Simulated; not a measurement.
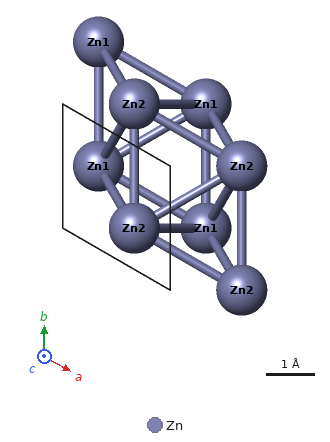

Figure 1. The structure (ball-and-stick view of the cell of the calculation, repeated 2 × 2 × 1, along the c axis; atoms are numbered from 1 in the order of the input).

**Zn: field-gradient calculation**

Zn (2 atoms in the cell), computed with DFT, PBEsol, PAW with the program's default frozen-core files, scalar-relativistic, no spin polarisation.

The structure derives from an entry of the Crystallography Open Database. Its volume is 0.94 times that of the source entry. It belongs to a series of runs on one base structure; here: volume scaled by 0.94, PAW files. Figures and captions count atoms from 1; the log counts them from 0 in places.

## Input
```yaml
crystal:
  lattice:
    - [2.6103991554, 0.0, 0.0]
    - [-1.3051995777, 2.2606719826, 0.0]
    - [0.0, 0.0, 4.845718604]
  atoms:
    - { symbol: Zn, position: [0.3333333333, 0.6666666667, 0.25] }
    - { symbol: Zn, position: [0.6666666667, 0.3333333333, 0.75] }
kpoints:
  mp_grid: { grid: [18, 18, 8] }
scf:
  occupations: { method: fermi_dirac, width: 0.03 }
hamiltonian:
  xc: pbesol
  pseudopotentials: { kind: paw }
output:
  forces: true
  stress: true
  eigenvalues: true
  efg: { contact_densities: true }
  write_density: true
  write_potential: true
  elf: true
  volumetric_format: npy
```

Launched with:
```bash
dft run input.yaml --threads 1 --pin off --max-ram 3072MiB --backend cpu --events-out ev --progress --plain --runs-dir out
```

## Log
```
Engine: dft, aarch64-unknown-linux-gnu
Pseudopotentials: kind: paw
Pseudopotential: Zn, paw, valence charge 12, recommended cutoff 420 eV (normal), Zn.paw
Functional definition: PBEsol
  exchange = pbesol_x
  correlation = pbesol_c
Crystal: 2 atoms, lattice volume = 28.596 Å³
Basis set: ecut = 420 eV, 563 PW (Γ), exchange–correlation on 36×36×72 points (8 copies of the dense FFT grid, shifted against one another)
Bands: 16, of which v1, the nominal top of the filled ones, is band 12 counted from 1 (11 counted from 0)
Symmetry: 24 space group operations
Space group: P63/mmc (ITA 194), of the structure as read, at distance tolerance 3.1e-5 Å
k-points: 185 of 2592
Non-local potential: Zn, projectors of the file, l = 0: 2, l = 1: 2, l = 2: 3, l = 3: 1
PAW form: soft (Blöchl's): semilocal exchange-correlation on the pseudo side does not see the compensation charge
PAW frozen core: Zn, regenerated for the run's functional, and the local potential with it (the file was generated under x = pbe(κ = 0.804, μ = 0.2195149727645171), c = pbe(β = 0.06672455060314922))
PAW one-centre angular grid: Zn, 590 points (default); XC on 64 Gauss nodes
Initial density: superposition of atomic densities (neutral atoms: chi_scale 0, normalization atom), corrected by the library's trained network
Initial wavefunctions: pseudopotential atomic-orbital guess
Functional: x = pbesol(κ = 0.804, μ = 0.12345679012345678), c = pbesol(β = 0.046)
SCF iter   1: F=—  HF=-6561.812986 eV  |F-HF|=—  |Δ(HF+E_count)|=         —  Δρ=5.49e-3  dr2=4.89e-3  ethr=1.77e-3  ⟨swp⟩=5.4  Hψ=14575  notcnv=0
preconditioner: auto → none  [metal: Δε(μ)=0.058 eV  Ē_g=13.430 eV  σ=0.030 eV  W_gap=0.41  n_scr=4 (ndim 8)  ℏωp=34.0 eV  f_vac=0.000  D(μ)=0.47/eV (n_scr^D=2)  sad-step TF]
SCF iter   2: F=—  HF=-6561.811955 eV  |F-HF|=—  |Δ(HF+E_count)|=   1.03e-3  Δρ=8.97e-4  dr2=1.48e-4  ethr=2.04e-5  ⟨swp⟩=2.0  Hψ=7373  notcnv=0  defer=3
SCF iter   3: F=—  HF=-6561.811624 eV  |F-HF|=—  |Δ(HF+E_count)|=   3.30e-4  Δρ=5.75e-4  dr2=7.45e-5  ethr=6.17e-7  ⟨swp⟩=2.0  Hψ=5177  notcnv=0  defer=3
SCF iter   4: F=—  HF=-6561.811591 eV  |F-HF|=—  |Δ(HF+E_count)|=   3.31e-5  Δρ=8.83e-5  dr2=6.49e-7  ethr=3.10e-7  ⟨swp⟩=2.4  Hψ=5272  notcnv=0  defer=3
iter 5 did not close the SCF: its close was put off for the readings that it lacked (scf_convergence_deferred on its scf_iter line)
SCF iter   5: F=-6561.811593 eV  HF=-6561.811593 eV  |F-HF|=1.51e-8  |Δ(HF+E_count)|=   1.63e-6  Δρ=1.46e-5  dr2=3.09e-8  ethr=2.70e-9  ⟨swp⟩=2.0  Hψ=5207  notcnv=0  defer=3
SCF iter   6: F=-6561.811593 eV  HF=-6561.811593 eV  |F-HF|=1.20e-9  |Δ(HF+E_count)|=   2.11e-9  Δρ=4.15e-6  dr2=2.30e-9  ethr=1.29e-10  ⟨swp⟩=5.2  Hψ=17772  notcnv=0
SCF 1 converged in 6 iterations: F = -6561.811593 eV  dr2 = 2.30e-9
  greatest PAW one-centre occupation: 0.981 electrons in one spin orbital (limit 2), on the Zn atom at site 1 (counted from 0), in its partial waves of l = 2
SCF converged after 6 iterations
Free energy (F): -6561.811593 eV
Harris-Foulkes:  -6561.811593 eV  (|F-HF|=1.20e-9)
Internal energy: -6561.810195 eV  (E = F + TS)
E sigma→0 (E₀):  -6561.810894 eV
Entropy (-TS):   -0.001397 eV (-0.699 meV/atom)
Fermi energy:    11.971960 eV
--- Per-component energies (eV) ---
  E_band       = 112.665259
  E_kinetic    = 263.474043
  E_local      = -2995.295034  (includes V_loc(G=0)·N_el)
  E_nonlocal   = 1222.631578
  E_hartree    = 1254.796606
  E_xc         = -273.486843
  E_vxc        = -107.711750  (∫ρ·V_xc dr)
  E_paw        = -3574.524675  (= ΣΔE_a)
  E_vpaw       = -780.029278  (= ΣTr[D̂ρ^β])
  E_aug_tail   = -0.000740  (compensation charges beyond the density's cutoff)
  E_ewald      = -2460.999840
  E_core_change = 1.594710  (= ΣΔE_core)
  E_smearing   = -0.001397  (= −TS)
  E_closure    = -0.000000  (closes the sum)
  Σ components = -6561.811593   (vs F -6561.811593, Δ=0.00e0)
--- Forces (eV/Å), atoms counted from 1 ---
  atom   1  Zn    -0.00000000     0.00000000     0.00000000
  atom   2  Zn    -0.00000000    -0.00000000     0.00000000
  max |Σ_I F_I| component: 5.55e-17 eV/Å
--- Stress (GPa, compression-positive) ---
       -0.962052       0.000000       0.000000
        0.000000      -0.962052       0.000000
        0.000000       0.000000      -0.305385
  P = ⅓ Tr σ = -0.7432 GPa (-7.432 kbar)
--- PAW observables at the nuclei: V_zz in 10²¹ V/m², potentials from the cell's mean, atoms counted from 1 ---
  atom   1  Zn V_zz =    +3.839474   η = 0.0000   by run symmetry: allowed
            electrostatic potential = -3947.176943 V   contact ρ = 166281.009404 e/Å³
  atom   2  Zn V_zz =    +3.839474   η = 0.0000   by run symmetry: allowed
            electrostatic potential = -3947.176943 V   contact ρ = 166281.009404 e/Å³
--- Band table (eV; the first three rows and the last of 185) ---
  k-point 0: bands = ["0.9045", "2.9557", "3.7688", "4.0266", "4.0266", "4.0839", "4.0839", "4.4571", "4.4571", "4.6924", "4.6924", "7.8541", "8.8491", "25.8894", "29.5270", "29.9528"]
  k-point 1: bands = ["1.0036", "2.9410", "3.7696", "4.0252", "4.0252", "4.0790", "4.0790", "4.4697", "4.4697", "4.6862", "4.6862", "6.7274", "10.1950", "24.2486", "30.0529", "30.0529"]
  k-point 2: bands = ["1.2938", "2.8760", "3.7801", "4.0235", "4.0235", "4.0661", "4.0661", "4.5033", "4.5033", "4.6674", "4.6674", "5.4692", "12.1293", "21.6567", "30.3460", "30.3460"]
  k-point 184: bands = ["3.7229", "3.7229", "3.8389", "3.8389", "4.0386", "4.0386", "4.2559", "4.2559", "4.6832", "4.6832", "12.7450", "12.7450", "13.6502", "13.6502", "14.2174", "14.2174"]
```

## File rho_z.tsv
```
# z_ang	rho[e/angstrom^3]
# format = dft-planar-average/11
# lattice	2.610399155	0.000000000	0.000000000
# lattice	-1.305199578	2.260671983	0.000000000
# lattice	0.000000000	0.000000000	4.845718604
# sites	2
# site	30	0.000000000	1.507114655	1.211429651
# site	30	1.305199578	0.753557328	3.634288953
0.000000	1.604661e-1
0.134603	1.678719e-1
0.269207	1.928100e-1
0.403810	2.432853e-1
0.538413	3.328016e-1
0.673016	4.998467e-1
0.807620	8.500527e-1
0.942223	1.505743e0
1.076826	2.320877e0
1.211430	2.720056e0
1.346033	2.320877e0
1.480636	1.505743e0
1.615240	8.500527e-1
1.749843	4.998467e-1
1.884446	3.328016e-1
2.019049	2.432853e-1
2.153653	1.928100e-1
2.288256	1.678719e-1
2.422859	1.604661e-1
2.557463	1.678719e-1
2.692066	1.928100e-1
2.826669	2.432853e-1
2.961272	3.328016e-1
3.095876	4.998467e-1
3.230479	8.500527e-1
3.365082	1.505743e0
3.499686	2.320877e0
3.634289	2.720056e0
3.768892	2.320877e0
3.903496	1.505743e0
4.038099	8.500527e-1
4.172702	4.998467e-1
4.307305	3.328016e-1
4.441909	2.432853e-1
4.576512	1.928100e-1
4.711115	1.678719e-1
```

## File v_z.tsv
```
# z_ang	v_es[eV]	v_tot[eV]
# format = dft-planar-average/11
# xc	pbesol
# density_cutoff_ev	1680
# datasets	Zn=:simpson_from_first_knot:soft:shift=-765113
# lattice	2.610399155	0.000000000	0.000000000
# lattice	-1.305199578	2.260671983	0.000000000
# lattice	0.000000000	0.000000000	4.845718604
# sites	2
# site	30	0.000000000	1.507114655	1.211429651
# site	30	1.305199578	0.753557328	3.634288953
0.000000	1.229731e1	3.204141e0
0.134603	1.209858e1	2.943300e0
0.269207	1.120702e1	1.789759e0
0.403810	9.190387e0	-7.357334e-1
0.538413	6.375443e0	-4.402775e0
0.673016	3.401314e0	-8.551299e0
0.807620	6.403028e-1	-1.252964e1
0.942223	-1.629162e0	-1.581125e1
1.076826	-3.118760e0	-1.794998e1
1.211430	-3.633237e0	-1.868746e1
1.346033	-3.118760e0	-1.794998e1
1.480636	-1.629162e0	-1.581125e1
1.615240	6.403028e-1	-1.252964e1
1.749843	3.401314e0	-8.551299e0
1.884446	6.375443e0	-4.402775e0
2.019049	9.190387e0	-7.357334e-1
2.153653	1.120702e1	1.789759e0
2.288256	1.209858e1	2.943300e0
2.422859	1.229731e1	3.204141e0
2.557463	1.209858e1	2.943300e0
2.692066	1.120702e1	1.789759e0
2.826669	9.190387e0	-7.357334e-1
2.961272	6.375443e0	-4.402775e0
3.095876	3.401314e0	-8.551299e0
3.230479	6.403028e-1	-1.252964e1
3.365082	-1.629162e0	-1.581125e1
3.499686	-3.118760e0	-1.794998e1
3.634289	-3.633237e0	-1.868746e1
3.768892	-3.118760e0	-1.794998e1
3.903496	-1.629162e0	-1.581125e1
4.038099	6.403028e-1	-1.252964e1
4.172702	3.401314e0	-8.551299e0
4.307305	6.375443e0	-4.402775e0
4.441909	9.190387e0	-7.357334e-1
4.576512	1.120702e1	1.789759e0
4.711115	1.209858e1	2.943300e0
```

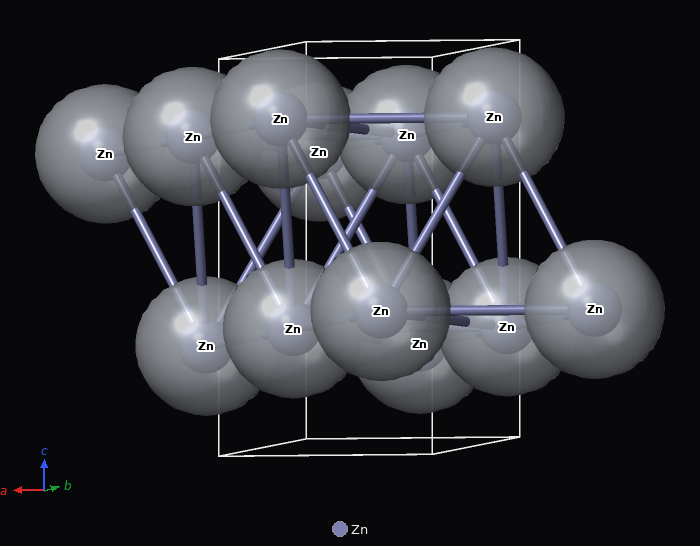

Figure 2. Isosurface of the valence charge density (pseudo) at 0.6 e/Å³ (grey), seen at an oblique angle. Sticks mark near contacts. The outline is the cell set on symmetry axes. At this value the density breaks into separate islands; it holds about 75 % of the electrons treated as valence. It is pinched off along the Zn–Zn (2.61 Å) and Zn–Zn (2.85 Å) contacts. On the grid the lowest density along these lines, outside the cores, is 0.26 e/Å³ (Zn–Zn, 2.61 Å) and 0.18 e/Å³ (Zn–Zn, 2.85 Å). In a PAW calculation such maps are meaningful between the atoms, not at the nuclei.

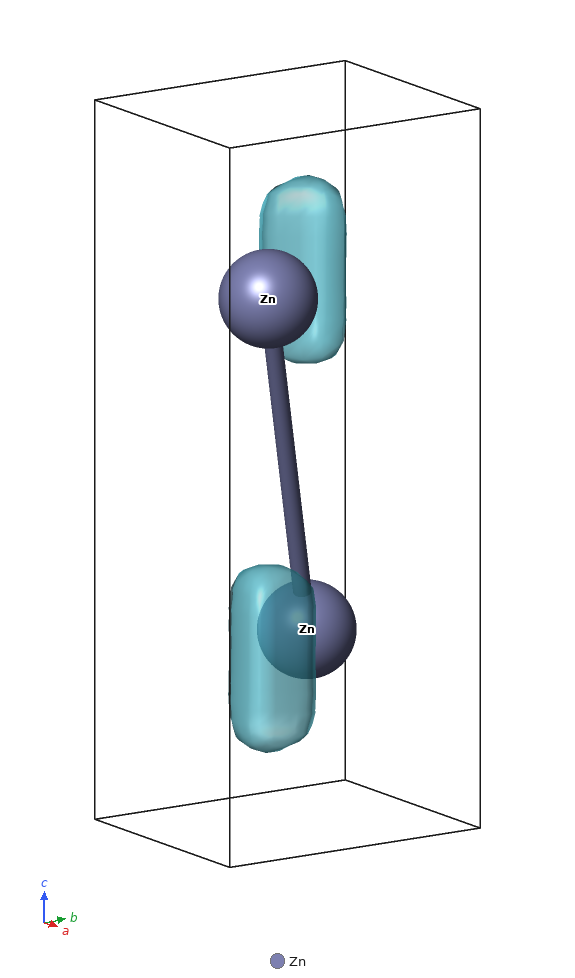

Figure 3. Isosurface of the ELF at 0.4 (cyan), seen slightly off an axis. Only the valence region is drawn (cores and ρ < 0.01 e/Å³ removed). Sticks mark near contacts. The outline is the cell set on symmetry axes. Along the contacts the grid gives the following. Zn–Zn (2.61 Å): the ELF is about 0.35 at the midpoint, as expected for metallic bonding. Zn–Zn (2.85 Å): the ELF is about 0.25 at the midpoint (no localised pair between them).

## Results in brief

```csv
quantity,value
outcome,converged
space group (tolerance 0.01 Å),P6₃/mmc (194)
electrons treated,24
free energy,−6561.8116 eV
Fermi energy,11.972 eV
pressure,−0.74 GPa
field gradient V_zz (10²¹ V/m²),"Zn 3.84, Zn 3.84"
largest force (length of the vector),under 0.001 eV/Å
hardware,"1 thread of Arm Neoverse V2, 24 GiB of memory available, shared host"
wall time,5.1 s
peak memory,0.37 GiB
```
